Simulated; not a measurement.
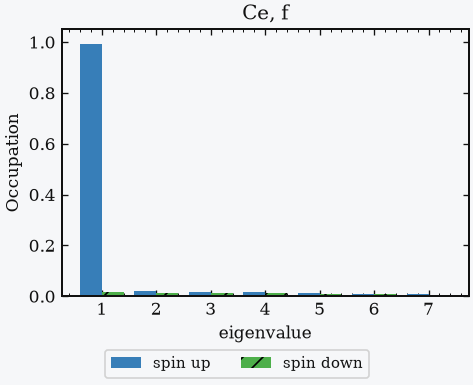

Eigenvalues of the local occupation matrix of the f shell (Löwdin-orthogonalised atomic projectors).

System: CeB₆, space group Pm-3m (No. 221), 7 atoms in the cell, a database entry, rescaled.

```cif
data_structure
_symmetry_space_group_name_H-M 'P 1'
_symmetry_Int_Tables_number 1
_cell_length_a 4.2102
_cell_length_b 4.2102
_cell_length_c 4.2102
_cell_angle_alpha 90.000
_cell_angle_beta 90.000
_cell_angle_gamma 90.000
_cell_volume 74.63
loop_
_atom_site_label
_atom_site_type_symbol
_atom_site_fract_x
_atom_site_fract_y
_atom_site_fract_z
_atom_site_occupancy
Ce1 Ce 0.50000 0.50000 0.50000 1
B1 B 0.00000 0.00000 0.30090 1
B2 B 0.00000 0.00000 0.69910 1
B3 B 0.30090 0.00000 0.00000 1
B4 B 0.69910 0.00000 0.00000 1
B5 B 0.00000 0.30090 0.00000 1
B6 B 0.00000 0.69910 0.00000 1
```

Level of theory: DFT with PBE, PAW plane waves, Ueff = 4.43 eV on Ce f, spin-polarised, 6×6×6 k mesh, 420 eV cutoff.

Question: How many states of the shell are filled, counting eigenvalues over 0.6?

Answer: Counting eigenvalues over 0.6 as filled, Ce has 1 filled f state (f¹), 1 up and 0 down; the eigenvalues sum to 1.1.

The run may have settled in a state above the lowest, so this need not be the ground state. The cell is at −7 GPa in this functional.

Cost: the run behind this (7 atoms in its input) took 2.9 min on one thread (processor not recorded). The program was a development build.
